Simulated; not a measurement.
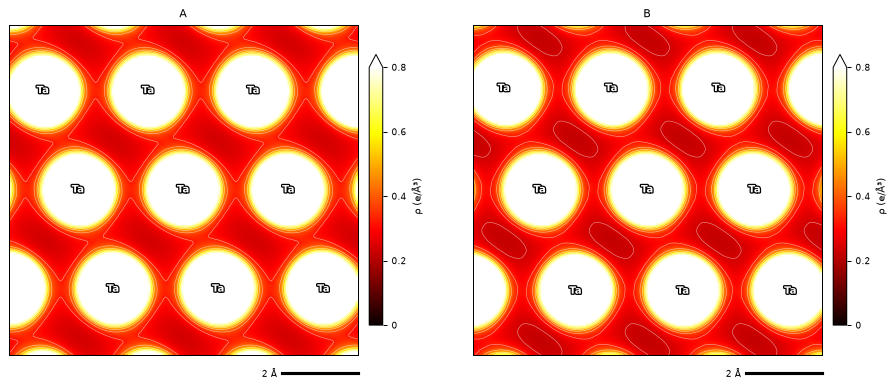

Ta. The valence pseudo-density of two cells that differ in size, on the (001) plane of each (indices in the axes of the calculation cell), at one length scale and on one colour scale: B has 18.0 Å³ an atom and A 16.9.

All numbers below come from an electronic-structure code, DFT, PBE, PAW with the program's default frozen-core files, scalar-relativistic.

The density is the valence pseudo-density of a PAW calculation; it isn't the true density close to the nuclei.

### What changes from the larger cell to the smaller?

From the larger cell to the smaller, the shortest Ta–Ta contact goes from 2.86 to 2.80 Å, and the density at its midpoint from 0.31 to 0.33 e/Å³; the pressure goes from 3.1 to 18 GPa.

Of two timed runs behind this, the shorter took 3.6 s of wall time and the longer 17 s, on one thread of Intel Xeon Platinum 8375C (Ice Lake). The hosts were shared, so the times are rough. The program was a development build.
